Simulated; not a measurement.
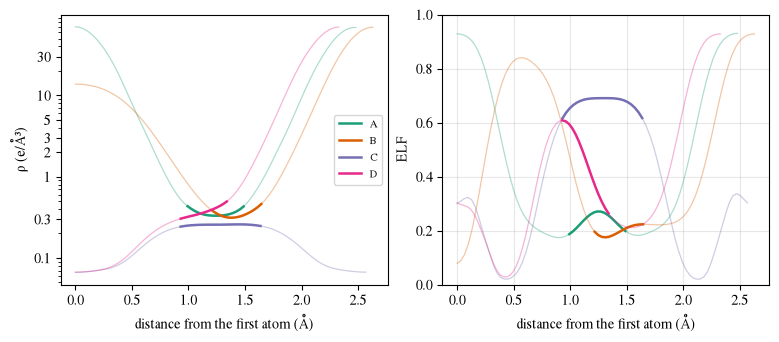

The picture shows: GdAlCu (amorphous cell). Valence pseudo-density and ELF along straight lines between neighbouring atoms. Thin, pale parts lie inside the atomic spheres.

Not relaxed (largest force component 1.0 eV/Å); spin-polarised.

All numbers below come from an electronic-structure code, DFT PBEsol, scalar-relativistic, plane waves, PAW.

The density is the valence pseudo-density of a PAW calculation; it isn't the true density close to the nuclei.

```
Al Cu Gd
1.0
     7.05844    0.00000    0.00000
     0.00000    7.05844    0.00000
     0.00000    0.00000    7.05844
Al Cu Gd
6 6 6
Cartesian
  5.0721 2.3872 3.8010
  5.6986 6.4321 3.8233
  6.9269 1.3907 2.3312
  6.7419 4.5228 1.9975
  4.2543 2.2114 1.0504
  0.5920 1.2602 5.1840
  1.5461 2.5048 1.1627
  4.1925 1.2441 5.6939
  0.5349 3.1825 3.7954
  0.9273 5.7203 4.7081
  4.2563 4.9368 0.7734
  3.9386 5.8651 5.3135
  5.9726 6.8264 0.1397
  2.7637 0.5960 3.2243
  2.6031 3.6021 5.9113
  2.8767 4.3186 2.9391
  6.2081 3.7626 6.1387
  2.0737 6.7495 0.1961
```

Which curve belongs to which contact (Al–Al, Al–Cu, Cu–Cu and Gd–Cu)? The first atom named is at distance zero.

Answer. Curve A: Cu–Cu (2.48 Å): ρ at the midpoint is about 0.33 e/Å³; the ELF is about 0.25 at the midpoint: no shared electron pair shows on this line. Curve B: Gd–Cu (2.63 Å): the density is about 0.32 e/Å³ at the midpoint; the ELF is about 0.20 at the midpoint (no localised pair shows between them). Curve C: Al–Al (2.57 Å): ρ is about 0.26 e/Å³ halfway; the ELF peaks at about 0.70 between the atoms. Curve D: Al–Cu (2.33 Å): ρ is about 0.37 e/Å³ halfway; the ELF peaks at about 0.60 between the atoms.

Cost: the PBEsol single point behind this (18 atoms in its input) needed 49 s of wall time on 8 threads of Arm Neoverse V2, with a peak memory of 3.1 GiB. Command: `dft run input.yaml --threads 8 --pin off --max-ram 14336MiB --backend cpu --events-out ev --progress --plain --runs-dir out`. The host was shared, and the program was a development build.
